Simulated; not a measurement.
The input:

```yaml
crystal:
  lattice:
    - [2.7058, 0.0, 0.0]
    - [-1.3529, 2.3432915376, 0.0]
    - [0.0, 0.0, 4.2819]
  atoms:
    - { symbol: Ru, position: [0.6666666667, 0.3333333333, 0.75] }
    - { symbol: Ru, position: [0.3333333333, 0.6666666667, 0.25] }
hamiltonian:
  xc: r2scan
  pseudopotentials: { kind: paw }
kpoints:
  mp_grid: { grid: [11, 11, 6] }
  band_path:
    path:
      - [[0.0, 0.0, 0.0], [0.5, 0.0, 0.0], [0.3333333333, 0.3333333333, 0.0], [0.0, 0.0, 0.0], [0.0, 0.0, 0.5], [0.5, 0.0, 0.5], [0.3333333333, 0.3333333333, 0.5], [0.0, 0.0, 0.5]]
      - [[0.5, 0.0, 0.5], [0.5, 0.0, 0.0]]
      - [[0.3333333333, 0.3333333333, 0.0], [0.3333333333, 0.3333333333, 0.5]]
    npoints: 14
scf:
  occupations: { method: fermi_dirac, width: 0.05 }
  n_extra_bands: 6
output:
  forces: true
  stress: true
  eigenvalues: true
  fatbands: true
```

System: hcp Ru, space group P6_3/mmc (No. 194), 2 atoms in the cell.

Level of theory: r2SCAN, built-in PAW, no spin polarisation, no spin-orbit coupling, 11×11×6 k mesh, 500 eV cutoff, Fermi-Dirac smearing of 0.05 eV.

What does the calculation give for the electronic structure? The path is Γ–M–K–Γ–A–L–H–A|L–M|K–H.

A metal: 4 bands cross the Fermi level along this path. Bands cross the Fermi level on Γ–M, K–Γ, Γ–A, A–L, L–H, L–M and K–H, and not on M–K and H–A. At A the nearest levels lie 2.75 eV below and 0.63 eV above the Fermi level.

The PAW data sets were made with another functional. The k mesh is thin for a metal, so its Fermi level is uncertain.

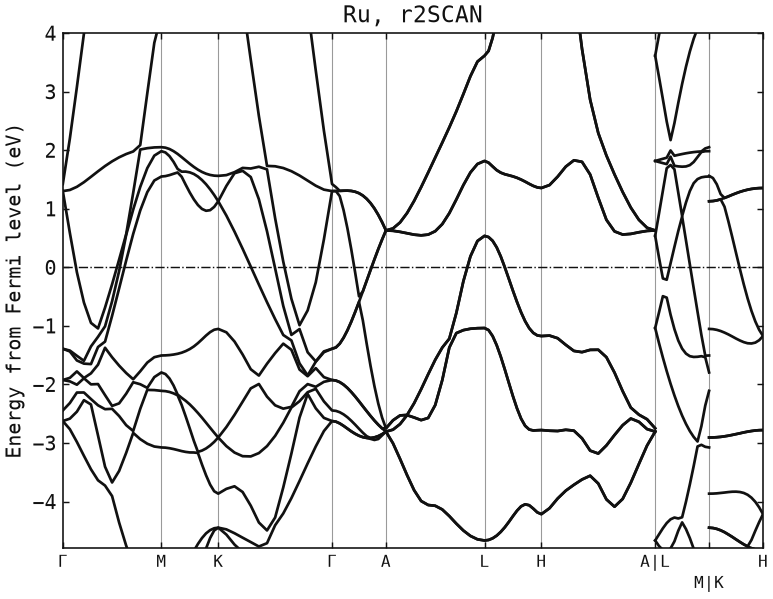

Band structure. Energies are counted from the Fermi level.

Run time: the r2SCAN band structure behind this (2 atoms in its input) needed 9.6 s of wall time on 2 threads of AMD EPYC 7571, with a peak memory of 0.42 GiB. The command was `dft run input.yaml --threads 2 --pin off --max-ram 5632MiB --backend cpu --events-out ev --progress --plain --runs-dir out`. The host was shared, and the program was a development build.
